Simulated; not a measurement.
A series of calculations on TiSi2

### Relaxation

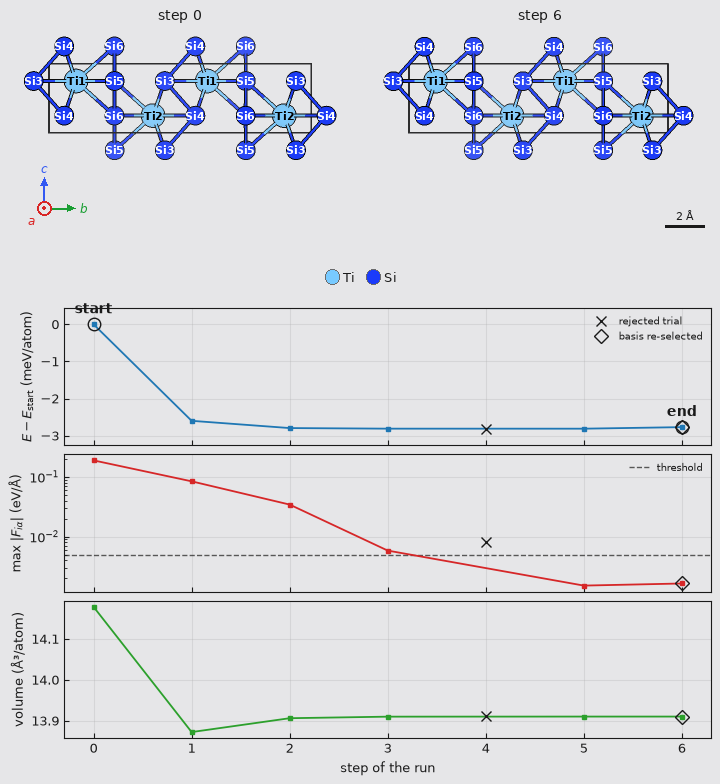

First and last geometry of a relaxation of a crystal of TiSi$_{2}$ (set up in Cmcm), with the history of the run. Style: ball-and-stick. Shown: the conventional cell (2 times the calculation's cell), along the a axis. Lengths and directions refer to the drawn axes.

Method: DFT PBEsol, scalar-relativistic, plane waves, PAW.

The input:
```yaml
crystal:
  lattice:
    - [1.765105025, -6.759281535, 0.0]
    - [1.765105025, 6.759281535, 0.0]
    - [0.0, 0.0, 3.56517397]
  atoms:
    - { symbol: Ti, position: [0.89688192, 0.10311808, 0.75] }
    - { symbol: Ti, position: [0.10311808, 0.89688192, 0.25] }
    - { symbol: Si, position: [0.55825145, 0.44174855, 0.75] }
    - { symbol: Si, position: [0.44174855, 0.55825145, 0.25] }
    - { symbol: Si, position: [0.24968518, 0.75031482, 0.75] }
    - { symbol: Si, position: [0.75031482, 0.24968518, 0.25] }
basis:
  ecutwfc: 420
kpoints:
  mp_grid: { grid: [10, 10, 10] }
hamiltonian:
  xc: pbesol
scf:
  occupations: { method: gaussian, width: 0.1 }
output:
  forces: true
  stress: true
  eigenvalues: true
  write_density: true
  write_potential: true
  elf: true
  volumetric_format: npy
relax:
  adjacent_minimum: "off"
  f_tol: 0.005
  max_steps: 80
  cell: { stress_tol: 0.05 }
```

Launched with:
```bash
dft run input.yaml --threads 4 --pin off --max-ram 9216MiB --backend cpu --events-out ev --progress --plain --runs-dir out
```

> What do the curves and the structures tell?

It converged. Over 4 accepted moves (6 points after the start) the energy falls by 2.8 meV per atom. Largest force component left free by the constraints: 0.19 eV/Å at the start, 0.0016 eV/Å at the end. The pressure goes from −2.19 to −0.01 GPa. The line search rejected the trial step at point 4 of the run, counted from 0. The SCF was repeated once at an unchanged geometry on a basis and grid sized afresh for the cell, which shifted the energy by less than 0.05 meV per atom at most. The largest moves relative to the cell, 0.023 Å, are those of Si3 and Si4. Si4 goes along +b. Largest moves by element: Si 0.023 Å, Ti 0.008 Å. The volume changes by −1.9 %, with a 3.530 → 3.517 Å (−0.4 %), b 13.519 → 13.348 Å (−1.3 %), c 3.565 → 3.556 Å (−0.3 %). Some distances before and after: Ti1–Si5 2.660 → 2.643 Å, Ti1–Si4 2.581 → 2.564 Å, Ti1–Si6 2.665 → 2.650 Å, Ti1–Si3 2.806 → 2.792 Å. The space group stays Cmcm (No. 63).

| step | E − E(0), meV/atom | largest force component, eV/Å | pressure, GPa | volume, Å³/atom | note |
| --- | --- | --- | --- | --- | --- |
| 0 | 0.00 | 0.1891 | -2.19 | 14.179 |  |
| 1 | -2.60 | 0.0843 | 0.35 | 13.872 |  |
| 2 | -2.79 | 0.0344 | 0.08 | 13.906 |  |
| 3 | -2.81 | 0.0058 | 0.01 | 13.910 |  |
| 4 | -2.81 | 0.0081 | -0.02 | 13.911 | rejected |
| 5 | -2.81 | 0.0015 | 0.00 | 13.910 |  |
| 6 | -2.77 | 0.0016 | -0.01 | 13.910 | same geometry, new basis |

### Dynamics

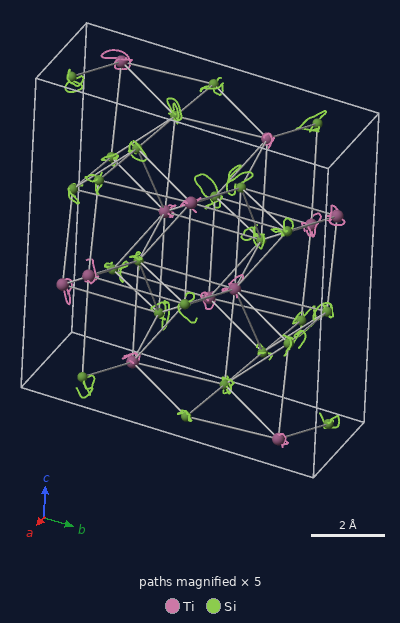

A Born-Oppenheimer molecular dynamics run of a 36-atom cell of TiSi₂ (set up in Cmcm), 231 fs long. Lines trace each atom's path, in the colour of its element; spheres stand at the starting positions. The excursions are magnified 5 times. Seen slightly off an axis in the simulation cell.

Method: DFT PBEsol, scalar-relativistic, plane waves, PAW. Settings: plane-wave cutoff 420 eV; k-point mesh 2 × 2 × 2; Fermi-Dirac smearing 0.05 eV; Langevin thermostat (NVT); set temperature 150 K; time step 3 fs; friction 0.02 per fs.

**What do the traces tell about the motion?**

In the second half of the run the atoms are, in the root-mean-square, this far from where they began (common drift taken out): Si 0.07 Å, Ti 0.05 Å. That is small against the typical shortest distance between atoms in the first frame, about 2.5 Å: the atoms vibrate about their sites and the arrangement holds. Over the second half the temperature averages 136 K (spread ±15 K). The potential energy in the second half lies on average 16.1 meV per atom above the first frame. The mean pressure there is 0.3 GPa.

Limits of the set-up: the k-point mesh may be coarse for a cell with partly filled bands.

### Dynamics

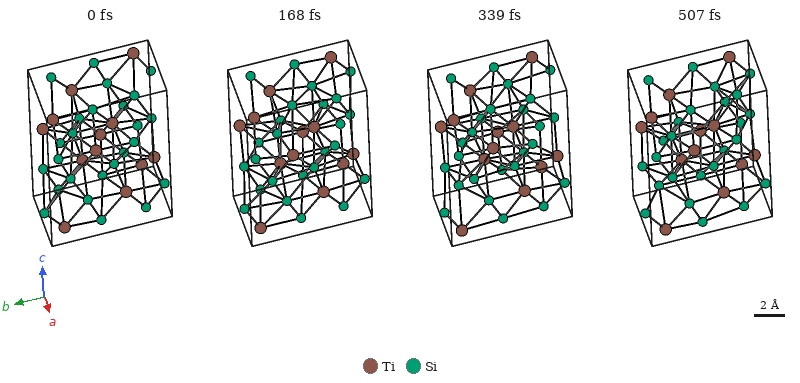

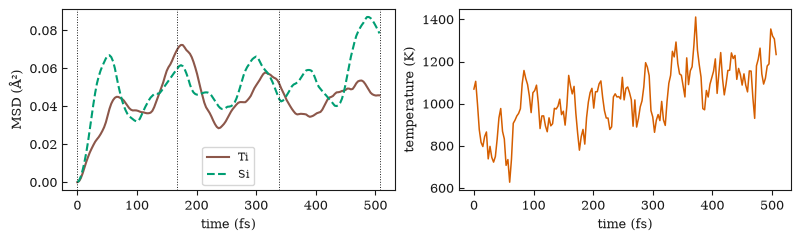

A Born-Oppenheimer molecular dynamics run of a 36-atom cell of TiSi2, 507 fs long. It starts from the last geometry of an earlier run, with fresh velocities. Frames and the history of the run. A ball-and-stick model of the simulation cell, seen from a free direction. Bonds to atoms that aren't drawn are left out.

Method: DFT PBEsol, scalar-relativistic, plane waves, PAW. Settings: plane-wave cutoff 420 eV; k-point mesh 2 × 2 × 2; Fermi-Dirac smearing 0.0948 eV; volume 1.03 times that of the reference cell; Langevin thermostat (NVT); set temperature 1100 K; time step 3 fs; friction 0.02 per fs.

Input file:
```yaml
crystal:
  lattice:
    - [-3.5518741309, 0.0, -7.1816431623]
    - [5.3278111963, 6.7402086948, 0.0]
    - [5.3278111963, -6.7402086948, 0.0]
  atoms:
    - { symbol: Ti, position: [0.1176424057, 0.8263372445, 0.6123234279] }
    - { symbol: Ti, position: [0.6098932362, 0.663841752, 0.4469475576] }
    - { symbol: Ti, position: [0.1113894874, 0.1399545193, 0.973435673] }
    - { symbol: Ti, position: [0.6101125741, 0.9801418415, 0.7695892179] }
    - { symbol: Ti, position: [0.1156143292, 0.483839245, 0.2854591375] }
    - { symbol: Ti, position: [0.6088419773, 0.3178110466, 0.1157727043] }
    - { symbol: Ti, position: [0.3592144141, 0.6939128092, 0.9096298748] }
    - { symbol: Ti, position: [0.8645172132, 0.5429619805, 0.7248385974] }
    - { symbol: Ti, position: [0.3616541497, 0.0406077092, 0.2257907526] }
    - { symbol: Ti, position: [0.8662815163, 0.8714225473, 0.0682038326] }
    - { symbol: Ti, position: [0.3617750563, 0.3724023549, 0.5738177478] }
    - { symbol: Ti, position: [0.8750534082, 0.2160161982, 0.4129994728] }
    - { symbol: Si, position: [0.1125030093, 0.166129553, 0.2766163806] }
    - { symbol: Si, position: [0.6212788448, 0.9987996674, 0.1118859448] }
    - { symbol: Si, position: [0.12153106, 0.4967742204, 0.6162845689] }
    - { symbol: Si, position: [0.61370745, 0.3229365534, 0.4300139836] }
    - { symbol: Si, position: [0.1081165514, 0.8237943954, 0.9433485993] }
    - { symbol: Si, position: [0.6068810338, 0.6755373596, 0.7801580951] }
    - { symbol: Si, position: [0.3597161636, 0.3730473197, 0.2510689563] }
    - { symbol: Si, position: [0.8670995148, 0.1948645209, 0.0664884922] }
    - { symbol: Si, position: [0.3512626456, 0.7020945161, 0.5677337457] }
    - { symbol: Si, position: [0.8743759734, 0.5416496145, 0.4044703292] }
    - { symbol: Si, position: [0.3737308226, 0.0381659122, 0.9145871359] }
    - { symbol: Si, position: [0.8678225611, 0.8777279771, 0.737065566] }
    - { symbol: Si, position: [0.1185929225, 0.4695684531, 0.9782335094] }
    - { symbol: Si, position: [0.5967545628, 0.3065852464, 0.7889890921] }
    - { symbol: Si, position: [0.1060194194, 0.7944394717, 0.287196443] }
    - { symbol: Si, position: [0.6158037542, 0.6366354431, 0.131559089] }
    - { symbol: Si, position: [0.1239130877, 0.1481323688, 0.6460060585] }
    - { symbol: Si, position: [0.6264069107, 0.9936922057, 0.463102051] }
    - { symbol: Si, position: [0.3544632377, 0.046754099, 0.5328292505] }
    - { symbol: Si, position: [0.8770953155, 0.9097205889, 0.3801058206] }
    - { symbol: Si, position: [0.3699521246, 0.4015301538, 0.9003473692] }
    - { symbol: Si, position: [0.8658276115, 0.23450998, 0.7234089007] }
    - { symbol: Si, position: [0.3954493295, 0.7401584631, 0.2350520484] }
    - { symbol: Si, position: [0.8678732919, 0.5659609688, 0.0546927565] }
basis:
  ecutwfc: 420
kpoints:
  mp_grid: { grid: [2, 2, 2], shift: [0.5, 0.5, 0.5] }
hamiltonian:
  xc: pbesol
scf:
  occupations: { method: fermi_dirac, width: 0.0948 }
  lower_state_search: "off"
  convergence: { dr2_threshold: 1.0e-07 }
output:
  forces: true
  stress: true
md:
  timestep: 3.0
  n_steps: 169
  ensemble: nvt_langevin
  temperature: 1100.0
  initial_velocities: maxwell_boltzmann
  seed: 14374
  friction: 0.02
```

Run as
```bash
dft run input.yaml --threads 4 --pin off --max-ram 9216MiB --backend cpu --events-out ev --progress --plain --runs-dir out
```

Question: Describe the run.

Answer: In the second half of the run the atoms are, in the root-mean-square, this far from where they began (common drift taken out): Si 0.24 Å, Ti 0.21 Å. That is small against the typical shortest distance between atoms in the first frame, about 2.5 Å: the atoms vibrate about their sites and the arrangement holds. Over the second half the temperature averages 1110 K (spread ±116 K). The potential energy in the second half lies on average 90.0 meV per atom above the first frame. The mean pressure there is 1.1 GPa.

Limits of the set-up: the k-point mesh may be coarse for a cell with partly filled bands.

Cost: 28 min on 4 threads of Intel(R) Xeon(R) Processor @ 2.70GHz (shared host), peak memory 2 GiB.
